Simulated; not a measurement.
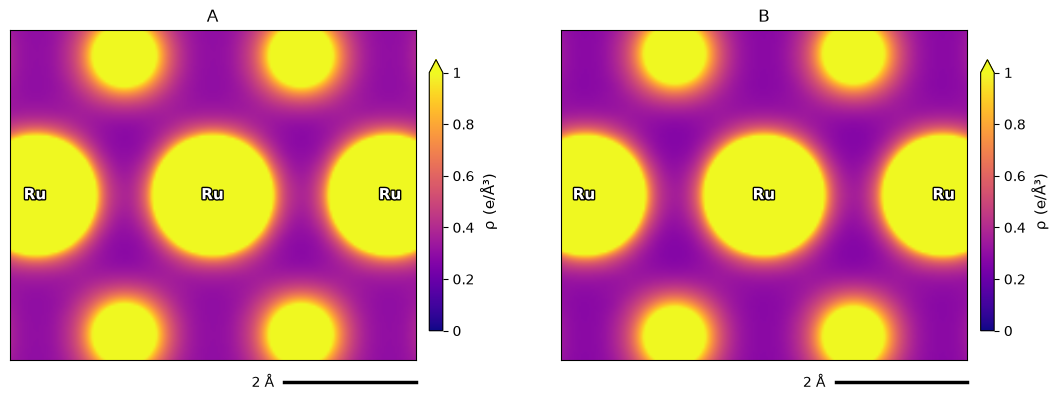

Ru. The valence electron density of two cells that differ in size, on the (100) plane of each (indices in the axes of the calculation cell), at one length scale and on one colour scale; one has 13.6 and the other 14.1 Å³ an atom.

All numbers below come from Kohn-Sham DFT of a periodic cell, r2SCAN, built-in PAW.

In a PAW calculation such maps are meaningful between the atoms, not at the nuclei.

Which is the denser cell? Describe the effect of the change.

Answer. Panel A is the smaller cell, by 4 % in volume. From the larger cell to the smaller, one Ru–Ru contact goes from 2.74 to 2.71 Å, and the density at its midpoint from 0.36 to 0.38 e/Å³; the pressure goes from −14 to −2.0 GPa.

Run times: of two timed runs behind this (r2SCAN single point), the shorter needed 2 s of wall time and the longer 2.1 s, on 2 threads of Intel Xeon Platinum 8375C (Ice Lake). Shared hosts; development build.
